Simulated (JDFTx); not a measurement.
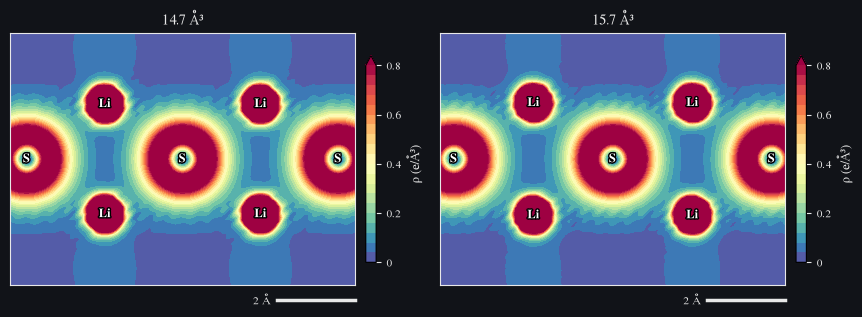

Li2S. The valence pseudo-density of cells scaled evenly to different volumes (given per atom above each panel), on the (011̄) plane of each (indices in the axes of the cell below), at one length scale and on one colour scale.

Level of theory: JDFTx 1.7.0 (patched build), Kohn-Sham DFT of a periodic cell, PBE, PseudoDojo-SR-PBE-0.5-standard.

The largest cell:

```yaml
crystal:
  lattice:
    - [0.00000, 2.86334, 2.86334]
    - [2.86334, 0.00000, 2.86334]
    - [2.86334, 2.86334, 0.00000]
  atoms:
    - { symbol: S, position: [0.00000, 0.00000, 0.00000] }
    - { symbol: Li, position: [0.75000, 0.75000, 0.75000] }
    - { symbol: Li, position: [0.25000, 0.25000, 0.25000] }
```

| volume (Å³/atom) | Li–S contact in the plane (Å) | ρ at its midpoint (e/Å³) | pressure (GPa) | gap on the mesh (eV) | 
| --- | --- | --- | --- | --- |
| 14.73 | 2.430 | 0.310 | 2.2 | 3.36 | 
| 15.04 | 2.447 | ? | ? | ? | 
| 15.65 | 2.480 | 0.285 | −0.4 | 3.40 | 

Q: Estimate the missing row, and compare with the calculation.

A: Over the known rows ln ρ falls by 1.68 per Å of Li–S distance (the line through the two), which gives 0.301 e/Å³ at 2.447 Å; the calculation gives 0.302 e/Å³. For the pressure, a straight line in volume between the neighbouring rows gives 1.3 GPa; the calculation gives 1.2. For the gap on the mesh, a straight line in volume between the neighbouring rows gives 3.37 eV; the calculation gives 3.38.

Run times: 3 timed runs behind this (PBE equation of state; inputs of 3 atoms) needed 65 s of wall time each, on one thread of Arm Neoverse V2. Launch command: `jdftx -c 1 -i Li2S.in -o Li2S.out`. The hosts were shared with other jobs.
